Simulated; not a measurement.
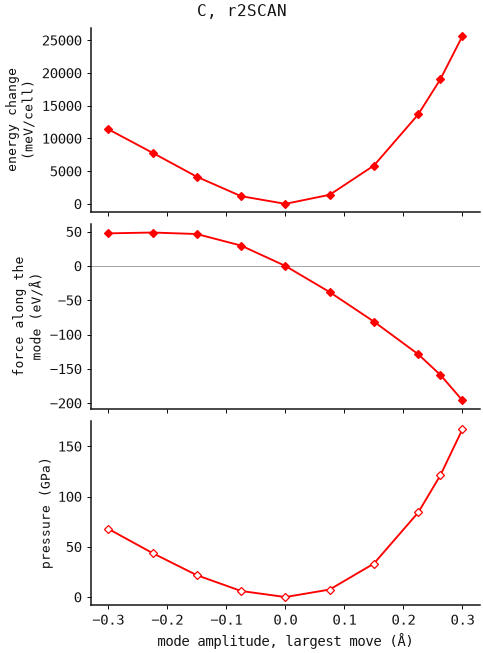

The picture above shows the energy change, force along the mode and pressure against mode amplitude for C, space group P6_3/mmc (No. 194).

Starting cell:
```xyz
8
Lattice="2.5098 0.0000 0.0000 -1.2549 2.1736 0.0000 0.0000 0.0000 8.2803" Properties=species:S:1:pos:R:3 pbc="T T T"
C     0.0000    0.0000    0.7695
C     0.0000    0.0000    4.9097
C     0.0000    0.0000    3.3706
C     0.0000    0.0000    7.5108
C     0.0000    1.4491    1.2876
C     1.2549    0.7245    5.4277
C     0.0000    1.4491    2.8526
C     1.2549    0.7245    6.9928
```

Displacement pattern for amplitude 1 (x, y, z for each atom, in the order of the cell):
| atom | x | y | z |
| --- | --- | --- | --- |
| C1 | −0.71 | −0.71 | 0.00 |
| C2 | 0.71 | 0.71 | 0.00 |
| C3 | −0.71 | −0.71 | 0.00 |
| C4 | 0.71 | 0.71 | 0.00 |
| C5 | 0.56 | 0.56 | 0.00 |
| C6 | −0.56 | −0.56 | 0.00 |
| C7 | 0.56 | 0.56 | 0.00 |
| C8 | −0.56 | −0.56 | 0.00 |

Computed with an electronic-structure code: a normal mode of the cell frozen into a crystal at growing amplitude, by plane-wave density functional theory with PAW datasets, free energies less that of the undisturbed cell, pressure positive in compression; scalar-relativistic. Level: r2SCAN, no spin polarisation.

wave cutoff 500 eV; k mesh 12×12×4; occupations Gaussian; smearing width 0.05 eV; k shift (0, 0, 0) (mesh steps); start relaxed.

Is the starting structure at a minimum along this coordinate?

Answer. Yes: the energy rises on both sides of the starting structure, which is therefore a minimum along this path.

How does the force along the mode vary with mode amplitude?

Answer. It goes from 48 eV/Å at mode amplitude −0.3000 Å to −196 eV/Å at 0.3000 Å, not monotonically, with a high of 49 eV/Å at −0.2250 Å, and changes sign near 0.000 Å.

What does the pressure do across the range?

Answer. It goes from 68 GPa at mode amplitude −0.3000 Å to 167 GPa at 0.3000 Å, not monotonically, with a low of 0 GPa at 0.0000 Å.

What does the calculation give for the harmonic force constant k (E = k x²/2 near the start)?

Answer. 465 eV/Å².

What does the calculation give for the phonon wavenumber?

Answer. 1260 cm⁻¹.

Note: gap closes along the scan on a mesh chosen for the insulator.

Timing: 10 of the runs behind this (r2SCAN single point; inputs of 8 atoms) took 3 to 3.6 s of wall time each (median 3.5 s), on 2 threads of AMD EPYC 9R45 (Zen 5) or Arm Neoverse V2. Launch command: `dft run input.yaml --threads 2 --pin off --max-ram 5120MiB --backend cpu --events-out ev --progress --plain --runs-dir out`. The hosts were shared, so the times are rough. The program was a development build.
